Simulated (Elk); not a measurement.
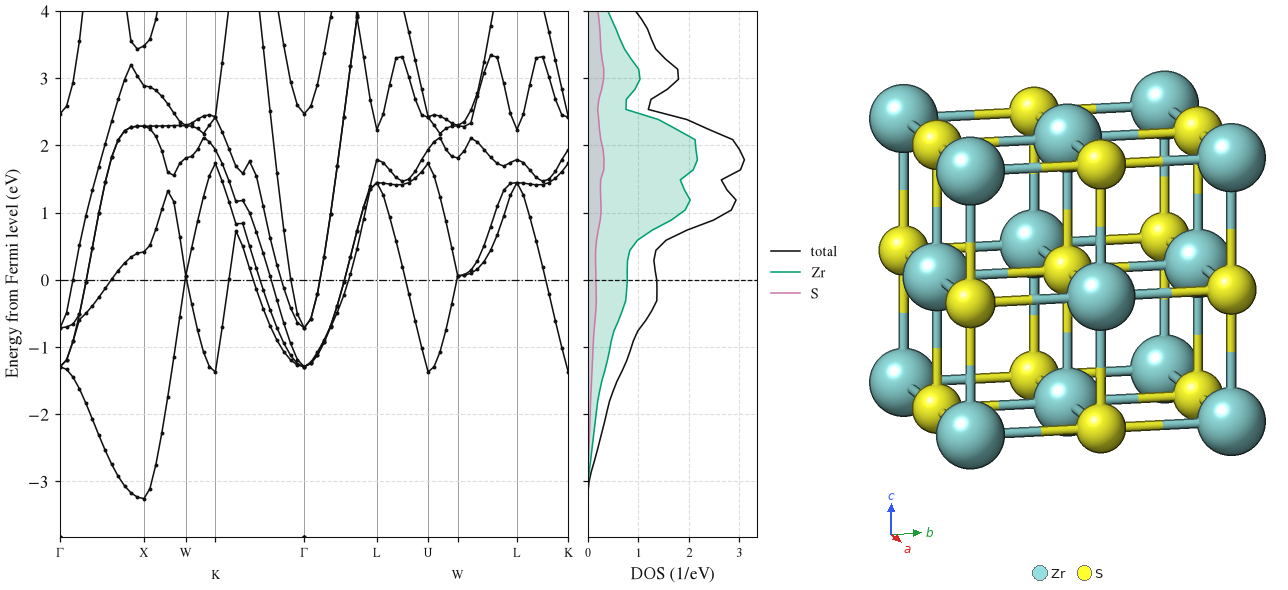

Band structure and density of states, beside the structure. Energies are counted from the Fermi level. The path runs straight from each named point to the next. The partial curves are projected inside the muffin-tin spheres; the rest of the total lies in parts that aren't drawn and between the spheres.

Structure: rocksalt ZrS, space group Fm-3m, 2 atoms in the primitive cell; cubic a = 5.250 Å.

Level of theory: TB-mBJ, all-electron APW+lo, no spin polarisation, no spin-orbit coupling, 9×9×9 k mesh, Fermi-Dirac smearing of 0.05 eV; code Elk.

Metal, semiconductor or insulator?

A metal: 5 bands cross the Fermi level along this path.

Which levels at K lie nearest to the Fermi level?

At K the nearest levels lie 1.37 eV below and 1.73 eV above the Fermi level.

What carries the states at the Fermi level?

By projected weight, the states within 0.3 eV of the Fermi level are Zr (83 %) and S (17 %).

This is a model potential without an energy functional, so only levels have meaning. Bands are joined in order of energy, so crossings between the computed points show as kinks or gaps.

The Elk run behind this (2 atoms in its input) took 63 s on 2 threads of Arm Neoverse V2. Launch command: `OMP_NUM_THREADS=2 elk`. The host was shared, so the time is rough.
